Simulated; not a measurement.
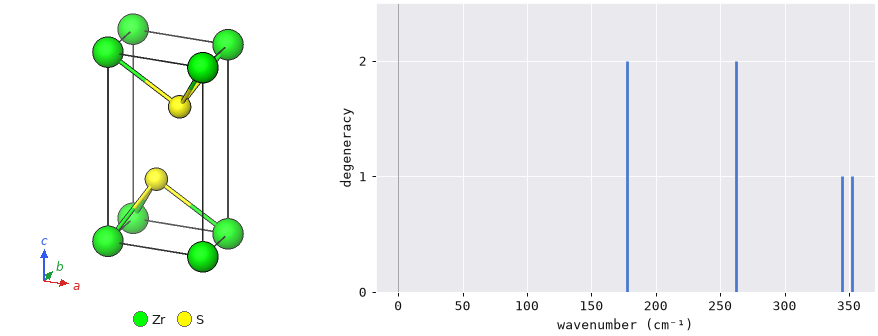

Method: harmonic phonon frequencies at the zone centre with atoms at rest in the given cell, without the long-range term of polar modes, the three translations left out, imaginary frequencies are negative; plane waves with PAW datasets, Γ-centred k mesh. Level: PBE with D3(BJ), no spin polarisation.

```
       setting            value
   wave cutoff           420 eV
        k mesh          12×12×8
   occupations         Gaussian
smearing width          0.01 eV
      pressure            6 GPa
 phonon method  linear response
```

The given structure:
```yaml
crystal:
  lattice:
    - [3.54277, 0.00000, 0.00000]
    - [-1.77139, 3.06813, 0.00000]
    - [0.00000, 0.00000, 5.38431]
  atoms:
    - { symbol: Zr, position: [0.00000, 0.00000, 0.00000] }
    - { symbol: S, position: [0.33333, 0.66667, 0.27458] }
    - { symbol: S, position: [0.66667, 0.33333, 0.72542] }
```

Zone-centre optical phonon frequencies (the three acoustic modes are left out) for ZrS₂, space group P-3m1 (No. 164). The conventional cell is drawn beside the plot.

No frequency is imaginary, so the structure is stable to these displacements (zone-boundary modes weren't tested here). The highest mode lies at 352.6 cm⁻¹ (without the field of polar modes). The optical modes lie at 177.8 (×2), 262.4 (×2), 344.6, 352.6 cm⁻¹.

Note: a crossing between the sampled k points may be missed; gap may have closed between mesh points.

Input file:
```
crystal:
  lattice:
    - [3.542772115, 0.0, 0.0]
    - [-1.7713860575, 3.0681306514, 0.0]
    - [0.0, 0.0, 5.3843114482]
  atoms:
    - { symbol: Zr, position: [0.0, 0.0, 0.0] }
    - { symbol: S, position: [0.3333333333, 0.6666666667, 0.2745830324] }
    - { symbol: S, position: [0.6666666667, 0.3333333333, 0.7254169676] }
basis:
  ecutwfc: 420
kpoints:
  mp_grid: { grid: [12, 12, 8] }
hamiltonian:
  xc: pbe
  dispersion: d3bj
scf:
  occupations: { method: gaussian, width: 0.01 }
output:
  eigenvalues: true
phonons:
  method: dfpt
  eigenvectors: true
```

Command:
```bash
dft run input.yaml --threads 1 --pin off --max-ram 3072MiB --backend cpu --events-out ev --progress --plain --runs-dir out
```

The PBE+D3(BJ) phonon run behind this took 1.7 min of wall time on one thread of Intel Xeon Platinum 8259CL (Skylake/Cascade Lake), with a peak memory of 1.2 GiB. The host was shared, so the time is rough. The program was a development build.
